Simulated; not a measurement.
Consider SiC (slab).

```
CELL_PARAMETERS angstrom
3.09412 0.00000 0.00000
-1.54706 2.67959 0.00000
0.00000 0.00000 35.35399
ATOMIC_POSITIONS crystal
Si 0.33333 0.66667 0.24043
C 0.00000 0.00000 0.25836
Si 0.00000 0.00000 0.31207
C 0.66667 0.33333 0.32981
Si 0.66667 0.33333 0.38368
C 0.00000 0.00000 0.40162
Si 0.00000 0.00000 0.45533
C 0.33333 0.66667 0.47306
Si 0.33333 0.66667 0.52708
C 0.00000 0.00000 0.54480
Si 0.00000 0.00000 0.59874
C 0.66667 0.33333 0.61614
Si 0.66667 0.33333 0.67054
C 0.00000 0.00000 0.68737
Si 0.00000 0.00000 0.74396
C 0.33333 0.66667 0.75417
```

Relaxed with some atoms or directions held in place (force components of up to 1.0 eV/Å remain); the SCF solution may not be the lowest one.

The calculation used an electronic-structure code, DFT PBE, scalar-relativistic, plane waves, PAW.

Q: Predict the valence pseudo-density and electron localisation function between the atoms.

A: Si–C (1.90 Å): ρ is about 0.81 e/Å³ halfway; the ELF peaks at about 0.90 between the atoms.
Si–C (1.90 Å): ρ at the midpoint is about 0.81 e/Å³; the ELF peaks at about 0.90 between the atoms.
Si–C (2.00 Å): the density is about 0.69 e/Å³ at the midpoint; the ELF peaks at about 0.90 between the atoms.

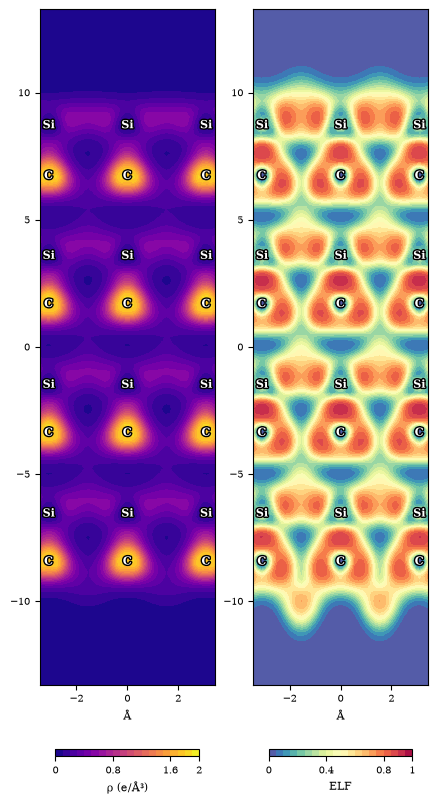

Computed valence pseudo-density and electron localisation function on the (010) plane of the calculation cell, a cut from vacuum to vacuum, in this order. Atoms just off the plane (Si, 0.9 Å away and C, 0.9 Å away) can leave unmarked features too.

A run of the PBE relaxation behind this (16 atoms in its input) took 2.8 min (wall time) on 2 threads of Intel Xeon at 2.5 GHz (Skylake/Cascade Lake), with a peak memory of 0.62 GiB. Command: `dft run input.yaml --threads 2 --pin off --max-ram 5120MiB --backend cpu --events-out ev --progress --plain --runs-dir out`. The host was shared, so the time is rough. The program was a development build.
